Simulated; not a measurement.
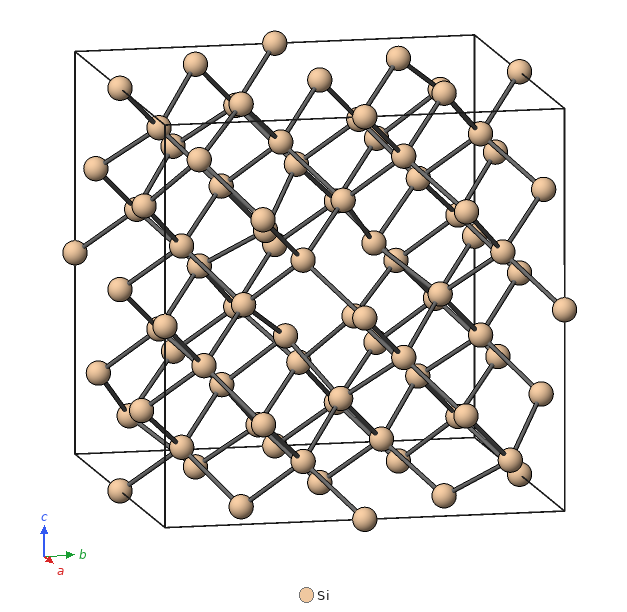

The figure gives a ball-and-stick picture of the atoms, viewed slightly off an axis. Atoms at the boundary of the conventional unit cell (the box) are drawn once for each face, edge or corner they touch. Cell: a = 10.940 Å, b = 10.940 Å, c = 10.940 Å, α = 90.00°, β = 90.00°, γ = 90.00°.

What structure is drawn here?

- The element is silicon.
- The symmetry is that of I-43m (No. 217), on a body-centred cubic lattice.
- The cell holds 62 atoms.
- Within bonding distance, the neighbour counts come to Si 3 to 4 (mean 3.9).
- The bonds build a three-dimensional framework.

The model was built from a structure listed in the Materials Project, repeated into a supercell with a point defect put in. The atoms were relaxed in a fixed cell with the program, DFT PBE, scalar-relativistic, plane waves, PAW.

Timing: the PBE relaxation behind this (31 atoms in its input) needed 45 s on 4 threads of Arm Neoverse N1, with a peak memory of 0.93 GiB. The host was shared, so the time is rough. The program was a development build.
